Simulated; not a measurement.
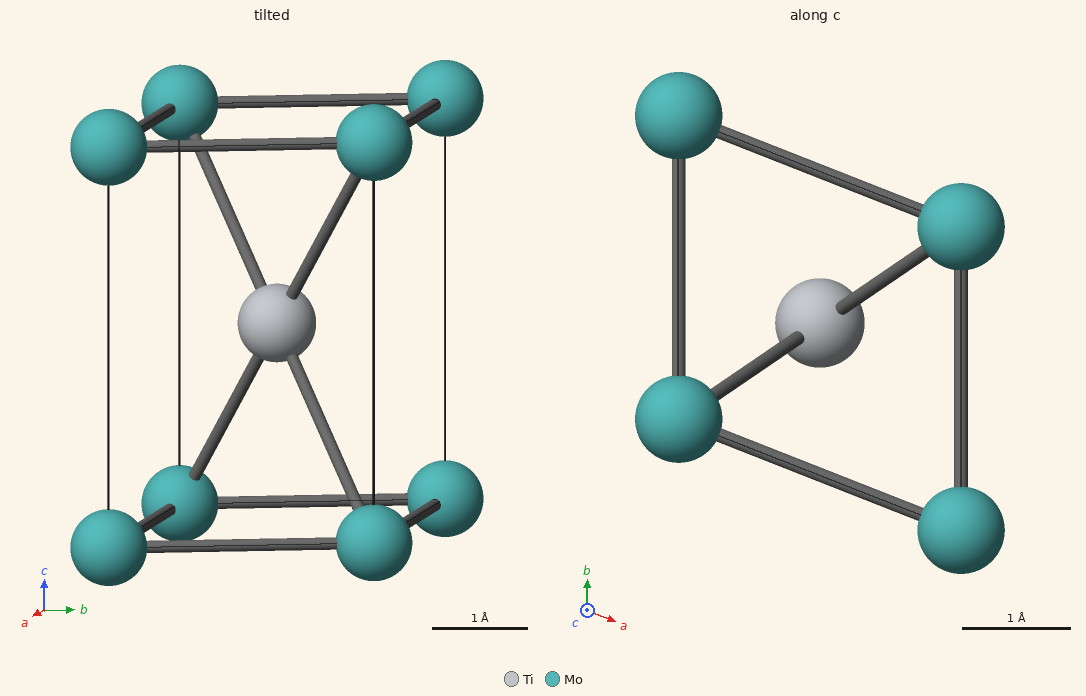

This ball-and-stick model is shown slightly off an axis and along the c axis. The lines enclose the simulation cell; boundary atoms appear with their images.

Full input:
```yaml
crystal:
  lattice:
    - [1.5894783472, -2.3337204537, 0.0]
    - [1.5894783472, 2.3337204537, 0.0]
    - [0.0, 0.0, 4.3027328124]
  atoms:
    - { symbol: Ti, position: [0.5, 0.5, 0.5] }
    - { symbol: Mo, position: [0.0, 0.0, 0.0] }
basis:
  ecutwfc: 500
kpoints:
  mp_grid: { grid: [20, 20, 14] }
  band_path:
    path:
      - [[0.0, 0.0, 0.0], [-0.5, 0.5, 0.0], [-0.36597158, 0.63402842, 0.0]]
      - [[0.36597158, 0.36597158, 0.0], [0.0, 0.0, 0.0], [0.0, 0.0, 0.5], [0.36597158, 0.36597158, 0.5]]
      - [[-0.36597158, 0.63402842, 0.5], [-0.5, 0.5, 0.5], [-0.5, 0.5, 0.0]]
      - [[0.0, 0.0, 0.0], [0.0, 0.5, 0.0], [0.0, 0.5, 0.5], [0.0, 0.0, 0.5], [-0.5, 0.5, 0.5]]
    npoints: 14
hamiltonian:
  xc: r2scan
scf:
  occupations: { method: gaussian, width: 0.1 }
  n_extra_bands: 6
output:
  forces: true
  stress: true
  eigenvalues: true
  populations: true
  dos: { projected: true, de: 0.02, nscf_kmesh: { grid: [24, 24, 17] } }
  bader: true
  write_density: true
  write_potential: true
  elf: true
  volumetric_format: npy
```
Run as:
```sh
dft run input.yaml --threads 1 --pin off --max-ram 2560MiB --backend cpu --events-out ev --progress --plain --runs-dir out
```

Method used: DFT r2SCAN, scalar-relativistic, plane waves, PAW. It ran with E_cut = 500 eV, k-point mesh 20×20×14, Gaussian smearing of 0.1 eV, no spin polarisation.

**What does the calculation say: metal or gapped?**

A metal: bands cross the Fermi level.

**Under what pressure is the structure?**

The computed pressure is -1.7 GPa (stretched: it would shrink). The stress isn't hydrostatic: its largest component is 2.4 GPa in size.

The structure was taken from a structure listed in the Materials Project. Earlier steps of the study may have refined or changed the cell and positions. A calculation with the program used it as input.

Time and hardware: the r2SCAN single point behind this (2 atoms in its input) took 1.8 min of wall time on one thread of Intel Xeon at 2.7 GHz, with a peak memory of 1.1 GiB. The host was shared, and the program was a development build.
